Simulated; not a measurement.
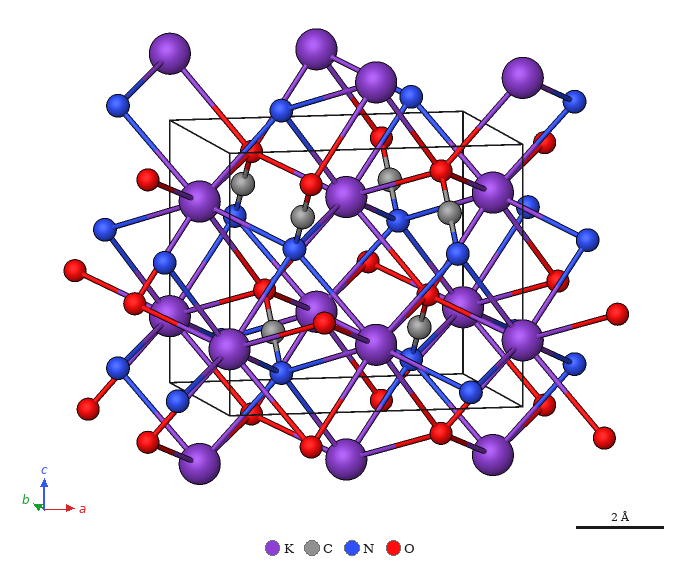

Drawn in the ball-and-stick manner and seen slightly off an axis. The conventional unit cell is outlined; an atom on or near a face, edge or corner is repeated at each equivalent position. Atoms of adjacent cells appear where they bond to atoms in the box.

KCNO, space group Ima2 (No. 46), a = 6.934 Å, b = 6.030 Å, c = 6.095 Å, α = 90.00°, β = 90.00°, γ = 90.00°. Its origin is a structure listed in the Materials Project. Earlier steps of the study, as a rule a relaxation of our own, may have changed the cell and positions, so they can lie some per cent off the listed ones. The program was used for an electronic-structure calculation on it.

This one geometry was computed with an electronic-structure code (DFT, plane waves, PAW) at four levels of theory: PBE0, HSE06, PBE and r2SCAN. It was relaxed beforehand with r2SCAN.

Which level gives the highest pressure at this volume, and what does that say about its equilibrium volume?

Answer. Highest: PBE (3.0 GPa), which points to the largest equilibrium volume. Lowest, with the smallest volume: PBE0 (-0.1 GPa), HSE06 (0.0 GPa) and r2SCAN (0.0 GPa). Levels within 0.5 GPa of each other can't be told apart.

How does the band gap change with the level of theory?

Answer. PBE: a gap of 4.93 eV, indirect; r2SCAN: a gap of 5.42 eV, indirect; HSE06: a gap of 6.36 eV, indirect; PBE0: a gap of 7.13 eV, indirect.

Collect the results in a table.

Answer.
| level | cutoff (eV) | k-mesh of the run's cell | gap (eV) | pressure (GPa) |
| --- | --- | --- | --- | --- |
| PBE0 | 420 | 4×4×4 | 7.13 | -0.1 |
| HSE06 | 420 | 4×4×4 | 6.36 | 0.0 |
| PBE | 420 | 6×6×6 | 4.93 | 3.0 |
| r2SCAN | 500 | 6×6×6 | 5.42 | 0.0 |

Gaps are taken on the k-mesh, the band path or extra points of each run.

Wall-clock times with 8 atoms in the input: PBE band structure, 4.6 s; r2SCAN single point, 5.8 s; HSE06 single point, 47 s; PBE0 single point, 48 s. They ran on 4 threads of Intel Xeon 6975P-C (Granite Rapids). Launch command: `dft run input.yaml --threads 4 --pin off --max-ram 5529MiB --backend cpu --events-out ev --progress --plain --runs-dir out`. This isn't a like-for-like benchmark. The hosts were shared, so the times are rough. The program was a development build.
